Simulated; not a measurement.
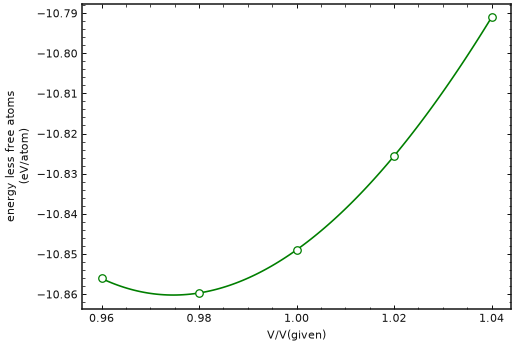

The figure shows the energy less free atoms against V/V(given).

How it was computed, with an electronic-structure code: periodic Kohn-Sham DFT of a crystal at fixed atoms, scaled to the stated factor times the given cell; pressure positive in compression, energy less spherical unpolarised free atoms. Level: PBE.

### For which of these solids was it computed?
A. RbBr, Fm-3m (No. 225), 40.3 Å³/atom
B. MgRh, Pm-3m (No. 221), 14.9 Å³/atom
C. Os, Fm-3m (No. 225), 14.7 Å³/atom

C, Os: energy less free atoms from −10.8597 eV/atom to −10.7911 eV/atom, V0 14.34 Å³/atom, B0 393 GPa. The others give: MgRh, energy less free atoms from −4.8227 eV/atom to −4.7816 eV/atom, V0 15.22 Å³/atom, B0 116 GPa; RbBr, energy less free atoms from −3.0382 eV/atom to −3.0178 eV/atom.

For Os, limits of the calculation: no spin-orbit coupling on heavy atoms.

For RbBr, limits of the calculation: the volumes run don't bracket the minimum of the energy, so any equilibrium value is extrapolated.

Time and hardware: 15 timed runs behind this took 3.2 to 19 s of wall time each (median 13 s), on one thread of Arm Neoverse V1 (where recorded). Some hosts were shared, and the program was a development build.
